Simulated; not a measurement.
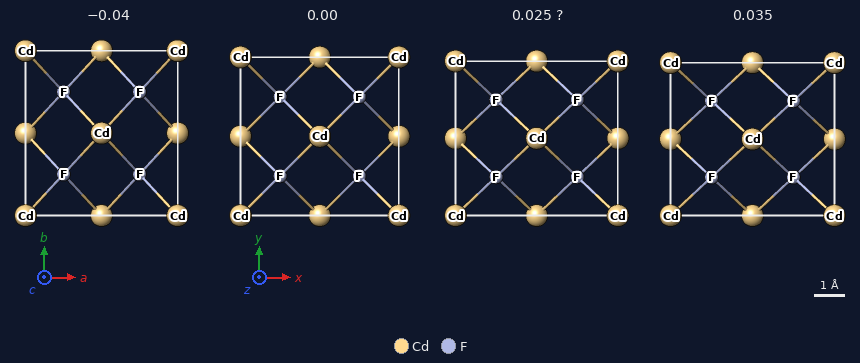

Energy scan for crystalline CdF2 (Fm-3m), in which the cell is strained along x and oppositely along y, with the atoms kept at their fractional coordinates. x, y and z are the Cartesian axes of the input. The picture is a ball-and-stick view of the conventional cell (4 times the calculation's cell), seen along the c axis. Lengths and directions refer to the drawn axes.

Level of theory: DFT PBE, scalar-relativistic, plane waves, PAW. Settings: plane-wave cutoff 420 eV; k-point mesh 8 × 8 × 8; occupations gaussian; smearing width 0.05 eV; no spin polarisation. Energies (free energies at the smearing named) are counted from the cell as listed in its source, which wasn't relaxed.

```json
{"strain": "−0.040", "ΔE (meV/atom)": "15.1"}
{"strain": "−0.020", "ΔE (meV/atom)": "3.7"}
{"strain": "0.000", "ΔE (meV/atom)": "0.0"}
{"strain": "0.005", "ΔE (meV/atom)": "0.2"}
{"strain": "0.010", "ΔE (meV/atom)": "0.9"}
{"strain": "0.015", "ΔE (meV/atom)": "2.1"}
{"strain": "0.025", "ΔE (meV/atom)": "?"}
{"strain": "0.030", "ΔE (meV/atom)": "8.5"}
{"strain": "0.035", "ΔE (meV/atom)": "11.5"}
```

Question: Fill in the missing row.

Answer: A straight line between the two neighbours gives 6.4 meV/atom. A cubic through the four nearest rows (0.010, 0.015, 0.030, 0.035) gives, with Lagrange weights, (−0.2000)(0.9) + (0.5000)(2.1) + (1.0000)(8.5) + (−0.3000)(11.5) = 5.9 meV/atom. The calculation gives 5.8 meV/atom, so the cubic is 0.1 meV/atom too high and the straight line 0.6 meV/atom too high, as the curve bends upwards here.

The whole profile:

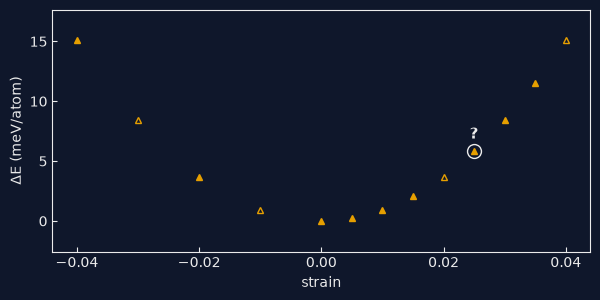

Time and hardware: 9 of the runs behind this (PBE single point; inputs of 3 atoms) took 1.8 to 3.8 s of wall time each (median 3.7 s), on one thread of Arm Neoverse V1. Launch command: `dft run input.yaml --threads 1 --pin off --max-ram 2560MiB --backend cpu --events-out ev --progress --plain --runs-dir out`. The hosts were shared with other jobs. The program was a development build.
